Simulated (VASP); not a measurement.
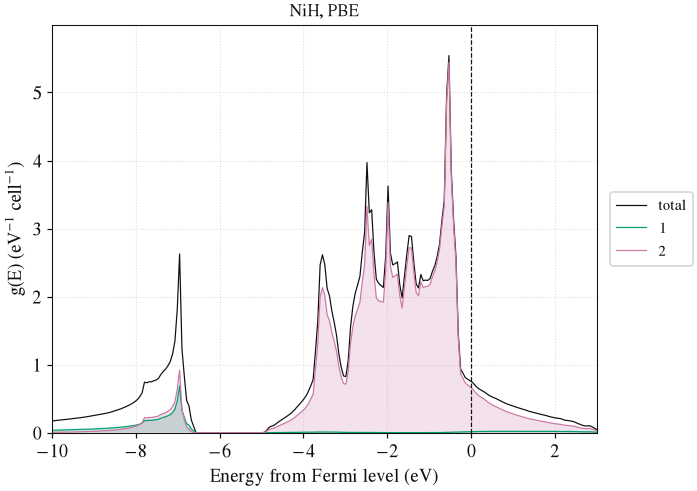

Density of states. Energies are counted from the Fermi level. The partial curves are projected inside the PAW spheres; the rest of the total lies in parts that aren't drawn and between the spheres.

Structure: rocksalt NiH, space group Fm-3m, 2 atoms in the primitive cell; cubic a = 3.677 Å.

Level of theory: PBE, VASP PAW PBE potentials, release 64 (Ni, H), no spin polarisation, no spin-orbit coupling, 13×13×13 k mesh in the self-consistent step, 520 eV cutoff, Fermi-Dirac smearing of 0.05 eV; code VASP 6.6.1.

The numbered curves are projections. Which is which? The candidates: H s, Ni d.

Answer. 1 is H s; 2 is Ni d.

What is the density of states at the Fermi level?

Answer. It is a metal. The density of states is about 0.75 per eV and cell at the Fermi level (mean within 0.1 eV) and changes fast nearby: within 0.3 eV it runs from 0.61 to 1.4 per eV and cell.

The density of states was taken on a 20×20×20 mesh with the tetrahedron method. The cell comes from a database of computed structures, and whether it is the stable form of this composition wasn't checked.

Cost: the VASP run behind this (2 atoms in its input) took 22 s on one MPI rank of Intel Xeon 6975P-C (Granite Rapids). Command: `mpirun -np 1 vasp_std > vasp.out`. The host was shared, so the time is rough.
